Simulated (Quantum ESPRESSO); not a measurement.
## Projected density-of-states run of Cu

System: Cu (I4/mmm, 1 atom in the cell).
Method: Kohn-Sham DFT of a periodic cell, optB86b-vdW, SSSP 1.3 efficiency PBE, no spin polarisation (Quantum ESPRESSO 7.5).

The structure derives from a Materials Project entry.

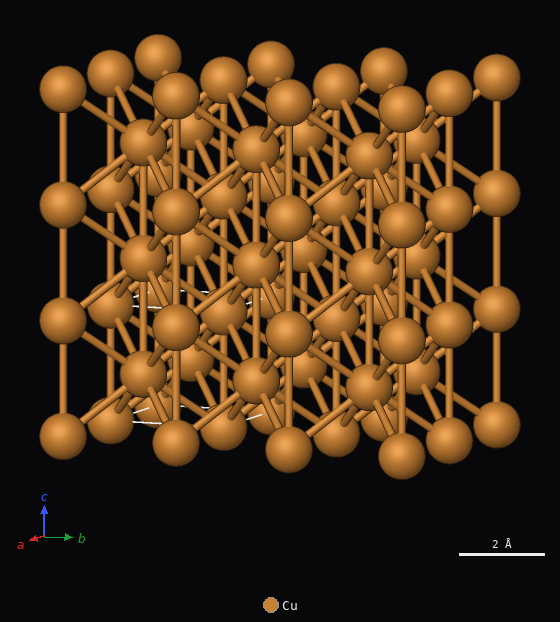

Fig. 1: The input geometry (ball-and-stick view of the cell 2 times as large as that of the calculation, set on its symmetry axes, repeated 2 × 3 × 3, seen slightly off an axis).

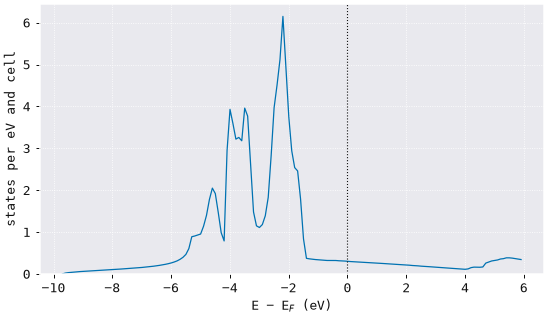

Fig. 2: Density of states from the levels on the mesh of the run, whose fine structure reflects that mesh, with energies from the Fermi level of the run. At the top of the window the curve may fall because the computed bands end.

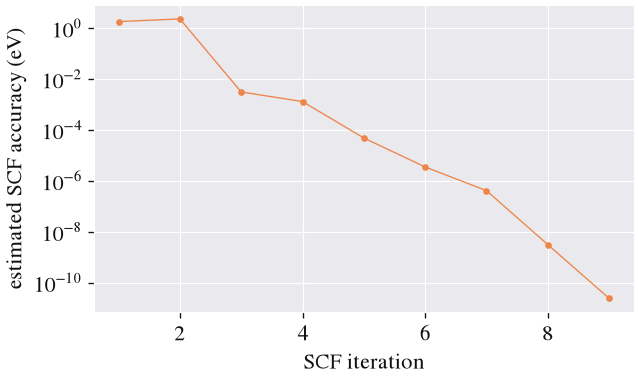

Fig. 3: Convergence of the self-consistent field: estimated SCF accuracy against the iteration. The field takes 9 iterations in all.

The input that produced these results follows, with the program's output.

**Input file**
```
&CONTROL
  calculation = 'scf'
  prefix = 'pwscf'
  outdir = './tmp'
  pseudo_dir = './pseudo'
  tprnfor = .true.
  tstress = .true.
  disk_io = 'low'
/
&SYSTEM
  space_group = 139
  A = 2.88558664
  C = 2.7521629
  nat = 1
  ntyp = 1
  ecutwfc = 55
  ecutrho = 440
  nbnd = 11
  input_dft = 'vdw-df-ob86'
  occupations = 'tetrahedra'
/
&ELECTRONS
  conv_thr = 2d-10
  electron_maxstep = 120
  mixing_beta = 0.5
/
ATOMIC_SPECIES
Cu    63.5460 Cu.paw.z_11.ld1.psl.v1.0.0-low.upf
ATOMIC_POSITIONS crystal_sg
Cu     0.0000000000    0.0000000000    0.0000000000
K_POINTS automatic
13 13 13 0 0 0
```

**File nscf.in**
```
&CONTROL
  calculation = 'nscf'
  prefix = 'pwscf'
  outdir = './tmp'
  pseudo_dir = './pseudo'
  disk_io = 'low'
/
&SYSTEM
  space_group = 139
  A = 2.88558664
  C = 2.7521629
  nat = 1
  ntyp = 1
  ecutwfc = 55
  ecutrho = 440
  nbnd = 11
  input_dft = 'vdw-df-ob86'
  occupations = 'tetrahedra_opt'
/
&ELECTRONS
  conv_thr = 1d-08
  electron_maxstep = 120
  mixing_beta = 0.5
/
ATOMIC_SPECIES
Cu    63.5460 Cu.paw.z_11.ld1.psl.v1.0.0-low.upf
ATOMIC_POSITIONS crystal_sg
Cu     0.0000000000    0.0000000000    0.0000000000
K_POINTS automatic
20 20 20 0 0 0
```

**File projwfc.in**
```
&PROJWFC
  prefix = 'pwscf'
  outdir = './tmp'
  filpdos = 'p'
  Emin = -2
  Emax = 23
  DeltaE = 0.05
/
```

Launch command:
```bash
OMP_NUM_THREADS=1 pw.x -in pw.in > pw.out
OMP_NUM_THREADS=1 pw.x -in nscf.in > nscf.out
OMP_NUM_THREADS=1 projwfc.x -in projwfc.in > projwfc.out
```

**The program's output**
```
This program is part of the open-source Quantum ESPRESSO suite
     for quantum simulation of materials; please cite
         "P. Giannozzi et al., J. Phys.:Condens. Matter 21 395502 (2009);
         "P. Giannozzi et al., J. Phys.:Condens. Matter 29 465901 (2017);
         "P. Giannozzi et al., J. Chem. Phys. 152 154105 (2020);
          URL
     in publications or presentations arising from this work. More details at

     Message from routine iosys:
     BEWARE:  force calculation with tetrahedra (not recommanded)
     Message from routine iosys:
     BEWARE: stress calculation with tetrahedra (not recommanded)
     file Cu.paw.z_11.ld1.psl.v1.0.0-low.upf: wavefunction(s)  4S 3D renormalized

     IMPORTANT: XC functional enforced from input :
     Exchange-correlation= VDW-DF-OB86
                           (   1   4  24   0   1   0   0)
     Any further DFT definition will be discarded
     Please, verify this is what you really want

     G-vector sticks info
     --------------------
     sticks:   dense  smooth     PW     G-vecs:    dense   smooth      PW
     Sum         719     353    129                12037     4241     903

     Using Slab Decomposition

     bravais-lattice index     =            7
     lattice parameter (alat)  =       5.4530  a.u.
     unit-cell volume          =      77.3231 (a.u.)^3
     number of atoms/cell      =            1
     number of atomic types    =            1
     number of electrons       =        11.00
     number of Kohn-Sham states=           11
     kinetic-energy cutoff     =      55.0000  Ry
     charge density cutoff     =     440.0000  Ry
     scf convergence threshold =      2.0E-10
     mixing beta               =       0.5000
     number of iterations used =            8  plain     mixing
     Exchange-correlation= VDW-DF-OB86
                           (   1   4  24   0   1   0   0)

     celldm(1)=   5.452968  celldm(2)=   0.000000  celldm(3)=   0.953762
     celldm(4)=   0.000000  celldm(5)=   0.000000  celldm(6)=   0.000000

     crystal axes: (cart. coord. in units of alat)
               a(1) = (   0.500000  -0.500000   0.476881 )
               a(2) = (   0.500000   0.500000   0.476881 )
               a(3) = (  -0.500000  -0.500000   0.476881 )

     reciprocal axes: (cart. coord. in units 2 pi/alat)
               b(1) = (  1.000000 -1.000000  0.000000 )
               b(2) = (  0.000000  1.000000  1.048480 )
               b(3) = ( -1.000000  0.000000  1.048480 )

     PseudoPot. # 1 for Cu read from file:
     Cu.paw.z_11.ld1.psl.v1.0.0-low.upf
     Pseudo is Projector augmented-wave + core cor, Zval = 11.0
     Generated using &quot;atomic&quot; code by A. Dal Corso  v.6.3MaX
     Shape of augmentation charge: PSQ
     Using radial grid of 1199 points,  6 beta functions with:
                l(1) =   0
                l(2) =   0
                l(3) =   1
                l(4) =   1
                l(5) =   2
                l(6) =   2
     Q(r) pseudized with 0 coefficients

     atomic species   valence    mass     pseudopotential
     Cu               11.00    63.54600     Cu( 1.00)

     16 Sym. Ops., with inversion, found

   Cartesian axes

     site n.     atom                  positions (alat units)
         1        Cu     tau(   1) = (   0.0000000   0.0000000   0.0000000  )

     number of k points=   196 (tetrahedron method)

     Number of k-points >= 100: set verbosity='high' to print them.

     Dense  grid:    12037 G-vectors     FFT dimensions: (  32,  32,  32)

     Smooth grid:     4241 G-vectors     FFT dimensions: (  24,  24,  24)

     Initial potential from superposition of free atoms

     starting charge      10.9998, renormalised to      11.0000

     %%%%%%%%%%%%%%%%%%%%%%%%%%%%%%%%%%%%%%%%%%%%%%%%%%%%%%%%%%%%%%%%%%%%%%%%
     %                                                                      %
     % You are using vdW-DF, which was implemented by the Thonhauser group. %
     % Please cite the following two papers that made this development      %
     % possible and the two reviews that describe the various versions:     %
     %                                                                      %
     %   T. Thonhauser et al., PRL 115, 136402 (2015).                      %
     %   T. Thonhauser et al., PRB 76, 125112 (2007).                       %
     %   K. Berland et al., Rep. Prog. Phys. 78, 066501 (2015).             %
     %   D.C. Langreth et al., J. Phys.: Condens. Matter 21, 084203 (2009). %
     %                                                                      %
     % If you are calculating stress with vdW-DF, please also cite:         %
     %                                                                      %
     %   R. Sabatini et al., J. Phys.: Condens. Matter 24, 424209 (2012).   %
     %                                                                      %
     %%%%%%%%%%%%%%%%%%%%%%%%%%%%%%%%%%%%%%%%%%%%%%%%%%%%%%%%%%%%%%%%%%%%%%%%

     %%%%%%%%%%%%%%%%%%%%%%%%%%%%%%%%%%%%%%%%%%%%%%%%%%%%%%%%%%%%%%%%%%%%%%%%
     %                                                                      %
     %  vdW-DF NEWS:                                                        %
     %                                                                      %
     %  * vdW-DF3 is now available. DOI: 10.1021/acs.jctc.0c00471           %
     %    use with input_dft = 'vdW-DF3-opt1' or 'vdW-DF3-opt2'             %
     %                                                                      %
     %  * Unscreened and range-separated hybrid vdW-DF-cx functionals       %
     %    DOI: 10.1063/1.4986522 and 10.1088/1361-648X/ac2ad2               %
     %    use with input_dft = 'vdW-DF-cx0'    and 'vdW-DF-ahcx'            %
     %  * Unscreened and range-separated hybrid vdW-DF2-b86r functionals    %
     %    DOI: 10.1063/1.4986522 and DOI: 10.1103/PhysRevX.12.041003        %
     %    use with input_dft = 'vdW-DF2-br0' and 'vdW-DF2-ahbr'             %
     %                                                                      %
     %%%%%%%%%%%%%%%%%%%%%%%%%%%%%%%%%%%%%%%%%%%%%%%%%%%%%%%%%%%%%%%%%%%%%%%%

     Starting wfcs are    9 randomized atomic wfcs +    2 random wfcs

     Self-consistent Calculation

     iteration #  1     ecut=    55.00 Ry     beta= 0.50
     Davidson diagonalization with overlap
     ethr =  1.00E-02,  avg # of iterations =  4.5

     total energy              =    -211.77702971 Ry
     estimated scf accuracy    <       0.13520652 Ry

     iteration #  2     ecut=    55.00 Ry     beta= 0.50
     Davidson diagonalization with overlap
     ethr =  1.23E-03,  avg # of iterations =  2.1

     total energy              =    -211.81548256 Ry
     estimated scf accuracy    <       0.16538824 Ry

     iteration #  3     ecut=    55.00 Ry     beta= 0.50
     Davidson diagonalization with overlap
     ethr =  1.23E-03,  avg # of iterations =  1.0

     total energy              =    -211.84082145 Ry
     estimated scf accuracy    <       0.00022503 Ry

     iteration #  4     ecut=    55.00 Ry     beta= 0.50
     Davidson diagonalization with overlap
     c_bands:  1 eigenvalues not converged
     ethr =  2.05E-06,  avg # of iterations =  4.6

     total energy              =    -211.84095241 Ry
     estimated scf accuracy    <       0.00009457 Ry

     iteration #  5     ecut=    55.00 Ry     beta= 0.50
     Davidson diagonalization with overlap
     ethr =  8.60E-07,  avg # of iterations =  1.0

     total energy              =    -211.84096018 Ry
     estimated scf accuracy    <       0.00000352 Ry

     iteration #  6     ecut=    55.00 Ry     beta= 0.50
     Davidson diagonalization with overlap
     ethr =  3.20E-08,  avg # of iterations =  1.8

     total energy              =    -211.84096144 Ry
     estimated scf accuracy    <       0.00000026 Ry

     iteration #  7     ecut=    55.00 Ry     beta= 0.50
     Davidson diagonalization with overlap
     ethr =  2.32E-09,  avg # of iterations =  1.2

     total energy              =    -211.84096142 Ry
     estimated scf accuracy    <       0.00000003 Ry

     iteration #  8     ecut=    55.00 Ry     beta= 0.50
     Davidson diagonalization with overlap
     ethr =  2.77E-10,  avg # of iterations =  1.6

     total energy              =    -211.84096140 Ry
     estimated scf accuracy    <          2.3E-10 Ry

     iteration #  9     ecut=    55.00 Ry     beta= 0.50
     Davidson diagonalization with overlap
     ethr =  2.05E-12,  avg # of iterations =  3.1

     End of self-consistent calculation

     Number of k-points >= 100: set verbosity='high' to print the bands.

     the Fermi energy is    13.1541 ev

!    total energy              =    -211.84096140 Ry
     total all-electron energy =     -3308.720727 Ry
     estimated scf accuracy    <          1.8E-12 Ry

     The total energy is the sum of the following terms:
     one-electron contribution =     -26.54704812 Ry
     hartree contribution      =      29.89963622 Ry
     xc contribution           =     -44.28820173 Ry
     ewald contribution        =     -82.03387146 Ry
     one-center paw contrib.   =     -88.87147631 Ry

     convergence has been achieved in   9 iterations

     Forces acting on atoms (cartesian axes, Ry/au):

     atom    1 type  1   force =     0.00000000    0.00000000    0.00000000

     Total force =     0.000000     Total SCF correction =     0.000000

     Computing stress (Cartesian axis) and pressure

          total   stress  (Ry/bohr**3)                   (kbar)     P=       12.20
   0.00008704  -0.00000000  -0.00000000           12.80       -0.00       -0.00
  -0.00000000   0.00008704   0.00000000           -0.00       12.80        0.00
  -0.00000000  -0.00000000   0.00007467           -0.00       -0.00       10.98

=------------------------------------------------------------------------------=
   JOB DONE.
=------------------------------------------------------------------------------=
```

**File projwfc.out**
```
This program is part of the open-source Quantum ESPRESSO suite
     for quantum simulation of materials; please cite
         "P. Giannozzi et al., J. Phys.:Condens. Matter 21 395502 (2009);
         "P. Giannozzi et al., J. Phys.:Condens. Matter 29 465901 (2017);
         "P. Giannozzi et al., J. Chem. Phys. 152 154105 (2020);
          URL
     in publications or presentations arising from this work. More details at

     ./tmp/pwscf.save/
     file Cu.paw.z_11.ld1.psl.v1.0.0-low.upf: wavefunction(s)  4S 3D renormalized

     IMPORTANT: XC functional enforced from input :
     Exchange-correlation= VDW-DF-OB86
                           (   1   4  24   0   1   0   0)
     Any further DFT definition will be discarded
     Please, verify this is what you really want

     G-vector sticks info
     --------------------
     sticks:   dense  smooth     PW     G-vecs:    dense   smooth      PW
     Sum         719     353    143                12037     4241    1075

     Using Slab Decomposition

     %%%%%%%%%%%%%%%%%%%%%%%%%%%%%%%%%%%%%%%%%%%%%%%%%%%%%%%%%%%%%%%%%%%%%%%%
     %                                                                      %
     % You are using vdW-DF, which was implemented by the Thonhauser group. %
     % Please cite the following two papers that made this development      %
     % possible and the two reviews that describe the various versions:     %
     %                                                                      %
     %   T. Thonhauser et al., PRL 115, 136402 (2015).                      %
     %   T. Thonhauser et al., PRB 76, 125112 (2007).                       %
     %   K. Berland et al., Rep. Prog. Phys. 78, 066501 (2015).             %
     %   D.C. Langreth et al., J. Phys.: Condens. Matter 21, 084203 (2009). %
     %                                                                      %
     % If you are calculating stress with vdW-DF, please also cite:         %
     %                                                                      %
     %   R. Sabatini et al., J. Phys.: Condens. Matter 24, 424209 (2012).   %
     %                                                                      %
     %%%%%%%%%%%%%%%%%%%%%%%%%%%%%%%%%%%%%%%%%%%%%%%%%%%%%%%%%%%%%%%%%%%%%%%%

     %%%%%%%%%%%%%%%%%%%%%%%%%%%%%%%%%%%%%%%%%%%%%%%%%%%%%%%%%%%%%%%%%%%%%%%%
     %                                                                      %
     %  vdW-DF NEWS:                                                        %
     %                                                                      %
     %  * vdW-DF3 is now available. DOI: 10.1021/acs.jctc.0c00471           %
     %    use with input_dft = 'vdW-DF3-opt1' or 'vdW-DF3-opt2'             %
     %                                                                      %
     %  * Unscreened and range-separated hybrid vdW-DF-cx functionals       %
     %    DOI: 10.1063/1.4986522 and 10.1088/1361-648X/ac2ad2               %
     %    use with input_dft = 'vdW-DF-cx0'    and 'vdW-DF-ahcx'            %
     %  * Unscreened and range-separated hybrid vdW-DF2-b86r functionals    %
     %    DOI: 10.1063/1.4986522 and DOI: 10.1103/PhysRevX.12.041003        %
     %    use with input_dft = 'vdW-DF2-br0' and 'vdW-DF2-ahbr'             %
     %                                                                      %
     %%%%%%%%%%%%%%%%%%%%%%%%%%%%%%%%%%%%%%%%%%%%%%%%%%%%%%%%%%%%%%%%%%%%%%%%

     Optimized tetrahedron method (read from file)
     [opt_tetra]  Optimized tetrahedron method is used.

     Calling projwave ....

  Problem Sizes
  natomwfc =            9
  nbnd     =           11
  nkstot   =          641
  npwx     =          550
  nkb      =           18

     Atomic states used for projection
     (read from pseudopotential files):

     state #   1: atom   1 (Cu ), wfc  1 (l=0 m= 1)
     state #   2: atom   1 (Cu ), wfc  2 (l=1 m= 1)
     state #   3: atom   1 (Cu ), wfc  2 (l=1 m= 2)
     state #   4: atom   1 (Cu ), wfc  2 (l=1 m= 3)
     state #   5: atom   1 (Cu ), wfc  3 (l=2 m= 1)
     state #   6: atom   1 (Cu ), wfc  3 (l=2 m= 2)
     state #   7: atom   1 (Cu ), wfc  3 (l=2 m= 3)
     state #   8: atom   1 (Cu ), wfc  3 (l=2 m= 4)
     state #   9: atom   1 (Cu ), wfc  3 (l=2 m= 5)

[... projections at each k point ...]
Lowdin Charges:

     Atom #   1: total charge =  10.9911, s =  0.3494,
     Atom #   1: total charge =  10.9911, p =  1.0224, pz=  0.3422, px=  0.3401, py=  0.3401,
     Atom #   1: total charge =  10.9911, d =  9.6192, dz2=  1.9355, dxz=  1.9154, dyz=  1.9154, dx2-y2=  1.9435, dxy=  1.9095,
     Spilling Parameter:   0.0008

=------------------------------------------------------------------------------=
   JOB DONE.
=------------------------------------------------------------------------------=
```

**Key numbers**

| quantity | value |
| --- | --- |
| outcome | converged |
| space group (tolerance 0.01 Å) | I4/mmm (139) |
| electrons treated | 11 |
| free energy | −2882.2431 eV |
| Fermi energy | 13.154 eV |
| gap on the k-point mesh | none (metallic) |
| pressure | 1.22 GPa |
| largest force (length of the vector) | under 0.001 eV/Å |
| hardware | 1 thread of Arm Neoverse V1, 24 GiB of memory available, shared host |
| wall time | 4.1 min |
| peak memory | 0.1 GiB |

**Remarks**

Settings noted for this run: smearing set to tetrahedra (from methfessel-paxton); width removed. Also noted for this run: potentials made for another functional. Notes on the run: BEWARE:  force calculation with tetrahedra (not recommanded); BEWARE: stress calculation with tetrahedra (not recommanded). Points of doubt noted for this run: potentials made for another functional.
